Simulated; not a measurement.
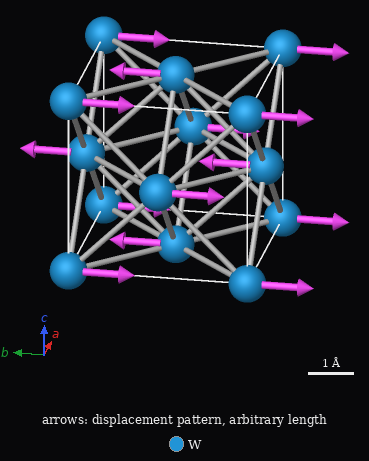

The lowest mode of crystalline W, space group Fm-3m (No. 225), at the zone centre of a doubled cell. The pink arrows are the displacements of the atoms (eigenvector over the root of the mass), of arbitrary overall length and sign. A ball-and-stick model of the conventional cell (2 times the calculation's cell), seen from a free direction. Lengths and directions refer to the drawn axes.

All numbers below come from DFT PBEsol, scalar-relativistic, plane waves, PAW. Set-up: plane-wave cutoff 420 eV; k-point mesh 16 × 16 × 12; occupations gaussian; smearing width 0.15 eV; no spin polarisation.

### Is the structure stable against all modes at this point?

Yes: this softest mode has a real frequency, and so have all others here. That speaks for this wave vector alone: the rest of the zone isn't judged here. This is a doubly degenerate mode (one member of the set is drawn) at 88 cm⁻¹, the lowest level (the three translations aside). All motion is along b; atoms of one kind move against one another, with no net shift of their sublattice. It changes sign from one half of the doubled cell to the other: it belongs to the zone boundary, q = (0, 1/2, 1/2) in the reciprocal vectors of the undoubled cell.

Timing: the PBEsol phonon run behind this needed 20 s on 2 threads of Arm Neoverse V2, with a peak memory of 0.79 GiB. The command was `dft run input.yaml --threads 2 --pin off --max-ram 5120MiB --backend cpu --events-out ev --progress --plain --runs-dir out`. The host was shared, so the time is rough. The program was a development build.
